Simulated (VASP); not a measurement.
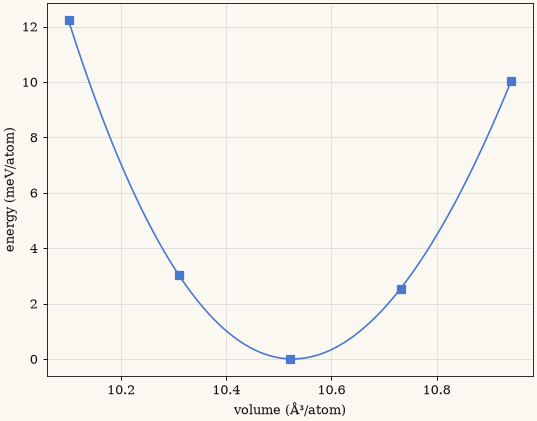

Calculation (VASP 6.6.1): plane-wave DFT, collinear spins; energies at scaled volumes of the given cell, shape and fractions fixed, counted from the fit's minimum, third-order Birch-Murnaghan fit. Level: PBE with D3(BJ), collinear spin.

```
       setting                                 value
        k mesh                              12×12×12
   occupations                           Fermi–Dirac
smearing width                               0.05 eV
    potentials  VASP PAW PBE potentials, recommended
   wave cutoff                                520 eV
```

Cell as given: a = 2.460 Å, b = 2.460 Å, c = 2.460 Å, α = 60.00°, β = 60.00°, γ = 60.00°; 1 atom.

Caption: Energy against volume for Ni, space group Fm-3m (No. 225).

A third-order Birch–Murnaghan fit gives V0 = 10.53 Å³/atom, B0 = 210 GPa and B′ = 4.6. The energy is 12.23 meV/atom at volume 10.10 Å³/atom and 10.03 meV/atom at 10.94 Å³/atom; the lowest computed point is at volume 10.52 Å³/atom (0.00 meV/atom).

Time and hardware: 5 timed runs behind this (PBE+D3(BJ) equation of state) took 14 to 72 s of wall time each (median 14 s), on one MPI rank of Intel Xeon Platinum 8259CL (Skylake/Cascade Lake). Launch command: `mpirun -np 1 vasp_std > vasp.out`. The hosts were shared with other jobs.
